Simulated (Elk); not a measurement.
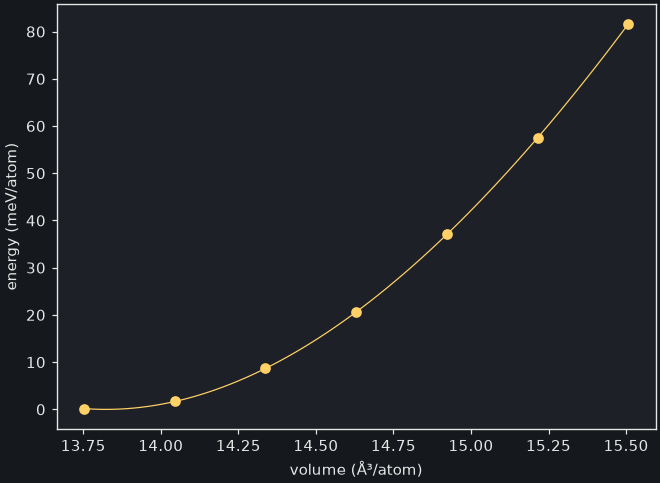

Plotted: energy against volume for TiSi, space group Cmmm (No. 65).

Cell as given: a = 2.790 Å, b = 2.790 Å, c = 3.804 Å, α = 90.00°, β = 90.00°, γ = 98.76°; 2 atoms.

How it was computed, with Elk 11.2.3 (patched build): all-electron LAPW DFT, no spin polarisation; energies at scaled volumes of the given cell, shape and fractions fixed, counted from the fit's minimum, third-order Birch-Murnaghan fit. Level: LDA.

k mesh 10×10×7; occupations Fermi–Dirac; smearing width 0.05 eV; potentials APW+lo converged; program settings rgkmax 10.

Give the values behind the plot as a table.

| volume (Å³/atom) | energy (meV/atom) |
| --- | --- |
| 13.75 | 0.17 |
| 14.04 | 1.68 |
| 14.34 | 8.66 |
| 14.63 | 20.62 |
| 14.92 | 37.07 |
| 15.22 | 57.55 |
| 15.51 | 81.64 |

Caveats: shape and atomic fractions are frozen while scaling, which makes layered, chain and framework solids too stiff.

Run time: the LDA equation of state behind this (2 atoms in its input) took 14 min (wall time) on 2 threads of Arm Neoverse V1. The command was `OMP_NUM_THREADS=2 elk`. The host was shared with other jobs.
